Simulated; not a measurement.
System: cubic perovskite-type HfPbO₃, space group Pm-3m, 5 atoms in the cell.

```xyz
5
Lattice="4.1555 0.0000 0.0000 0.0000 4.1555 0.0000 0.0000 0.0000 4.1555" Properties=species:S:1:pos:R:3 pbc="T T T"
Pb    0.0000    0.0000    0.0000
Hf    2.0777    2.0777    2.0777
O     2.0777    2.0777    0.0000
O     2.0777    0.0000    2.0777
O     0.0000    2.0777    2.0777
```

LDA, all-electron LAPW, no spin polarisation, no spin-orbit coupling, 7×7×7 k mesh, Fermi-Dirac smearing of 0.05 eV.

Predict the main features of the band structure and density of states. The path is Γ–X–M–Γ–R–X.

The bands leave a gap. The gap along this path is 2.30 eV, from the valence-band top at M to the conduction-band bottom at X; the smallest direct gap, at X, is only slightly larger at 2.35 eV. At R the top valence band lies only 0.02 eV lower. The top valence level at M is a single band, not degenerate (spin aside). The direct gaps are 4.24 eV at M, 2.35 eV at X and 4.46 eV at Γ. Within the window shown, the tallest peak of the filled states lies 0.7 eV under the valence-band top, at about 6.5 states per eV and cell.

Spin-orbit coupling is left out, which matters for Pb and Hf. The cell is at −9 GPa in this functional. HfPbO3 is cubic only at high temperature; at room temperature it is distorted.

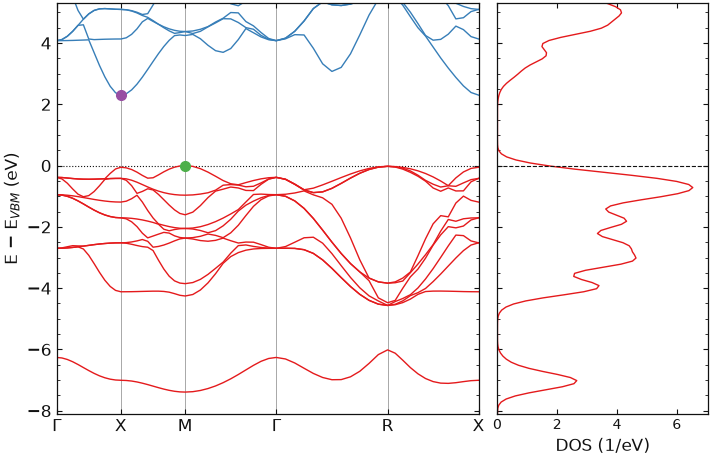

Band structure and density of states. Energies are counted from the top of the valence band. The DOS curve is built from the levels of the k mesh with Gaussians 0.55 eV wide, which also blur the band edges; ripples of that width can come from the mesh.

The LDA band structure behind this (5 atoms in its input) needed 25 s on 4 threads of AMD EPYC 7R13 (Zen 3). Launch command: `dft run input.yaml --threads 4 --pin off --max-ram 12288MiB --backend cpu --events-out ev --progress --plain --runs-dir out`. The host was shared, and the program was a development build.
